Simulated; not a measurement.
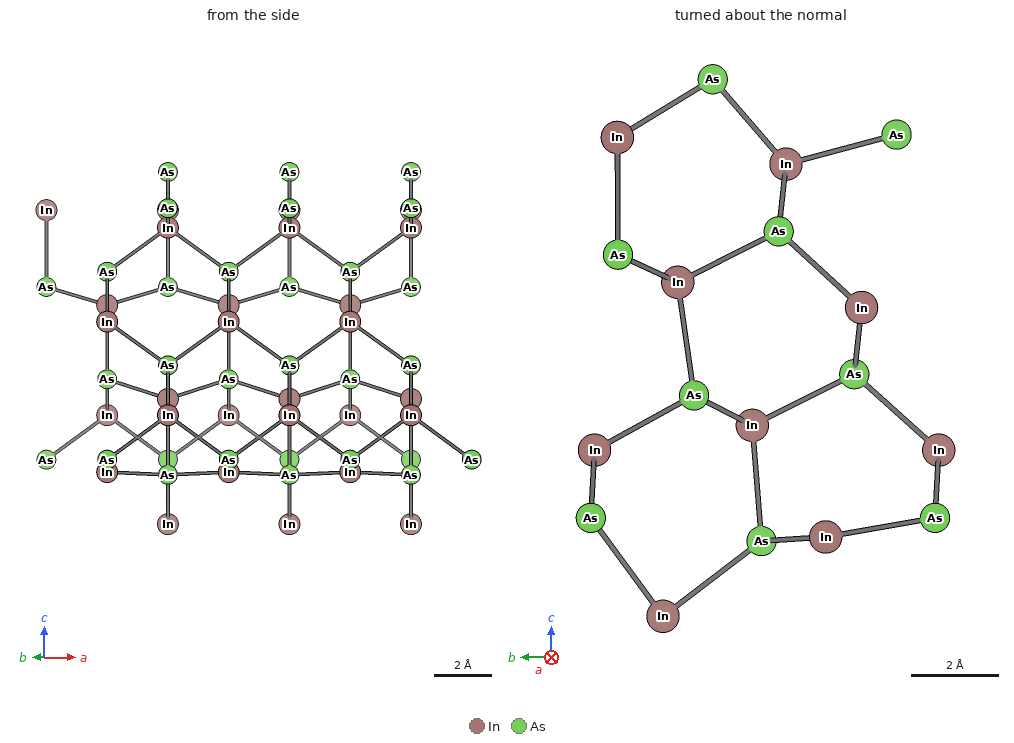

A ball-and-stick picture of a periodic slab, seen from the side and turned about the normal. The surface normal points up in side views; the vacuum is left out. 3×1 cells are drawn in the plane, with atoms at the edges repeated.

The cell holds 8 In, 8 As. The slab was cut from bulk InAs (P6_3mc).

### Are the two faces alike, and what ends them?

The top face ends in As, the bottom face in In. The faces differ, so the slab can carry a dipole.

### Give the thickness from the bottom atom to the top atom.

About 12 Å from the lowest to the highest atom.

### Name the surface by its Miller indices.

(1 0 1).

Electronic-structure method: unnamed code, DFT PBEsol, scalar-relativistic, plane waves, PAW. Parameters: a basis cut at 420 eV, the zone sampled with 8×5×1 points, Gaussian smearing of 0.1 eV, no spin polarisation.

### What work functions does the calculation give?

5.37 eV at the top and 3.90 eV at the bottom.

Provenance: a structure based on an entry of the Materials Project, from which, or from its relaxed cell, a slab was cut. The atoms were relaxed in a fixed cell with the program, DFT PBEsol, scalar-relativistic, plane waves, PAW.

Cost: the PBEsol relaxation behind this (16 atoms in its input) took 26 min of wall time on 2 threads of Intel Xeon at 2.7 GHz, with a peak memory of 2.9 GiB. Command: `dft run input.yaml --threads 2 --pin off --max-ram 5120MiB --backend cpu --events-out ev --progress --plain --runs-dir out`. The host was shared with other jobs. The program was a development build.
